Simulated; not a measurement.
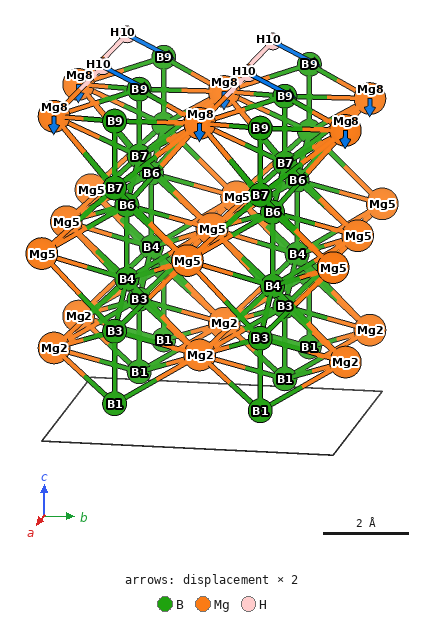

A constrained relaxation of a slab of composition Mg$_{3}$B$_{6}$H (cut from the P6/mmm phase). The starting structure is drawn; blue arrows show the displacements, magnified 2 times.

A ball-and-stick model of the 2 × 2 repeat of the cell, outlined in the plane, without the vacuum, seen slightly off an axis.

Case: H put at a hollow B-Mg-B site. The slab is the (1 0 0) face of MgB2 with H on it. 4 atoms are held fixed.

All numbers below come from DFT PBEsol, scalar-relativistic, plane waves, PAW. (plane-wave cutoff 420 eV; k-point mesh 9 × 8 × 1; occupations gaussian; smearing width 0.1 eV; no spin polarisation; dipole correction; atoms relaxed in a fixed cell; force threshold 0.03 eV/Å; at most 70 steps)

Which element moves most?

Answer. Hydrogen: up to 0.64 Å, against 0.23 Å for magnesium.

Describe the change and its energy.

Answer. The largest move is that of H10, 0.64 Å at 64° to the normal (−c side). By element the largest moves are H 0.64 Å, Mg 0.23 Å, B 0.06 Å. The cell doesn't change. Near-neighbour distances that change, for instance: Mg8–H10 2.663 → 2.143 Å, Mg8–H10 (another image) 1.732 → 2.141 Å, B6–Mg8 2.719 → 2.559 Å, B7–Mg8 2.651 → 2.531 Å. Bond angles that change, for instance: Mg8–B9–Mg8 162.5° → 148.6°, B7–B9–Mg8 81.2° → 74.3°, Mg8–B9–Mg8 96.2° → 92.9°. After 6 geometry steps the energy has fallen by 0.941 eV per cell of the calculation. Largest force component left free by the constraints: 2.2 eV/Å at the start, 0.0031 eV/Å at the end.

Limits of the set-up: the periodic images lie only 3.1 Å apart, so the values are limited by the cell's size.

The PBEsol relaxation behind this (10 atoms in its input) took 4.7 min of wall time on one thread (processor not recorded). The program was a development build.
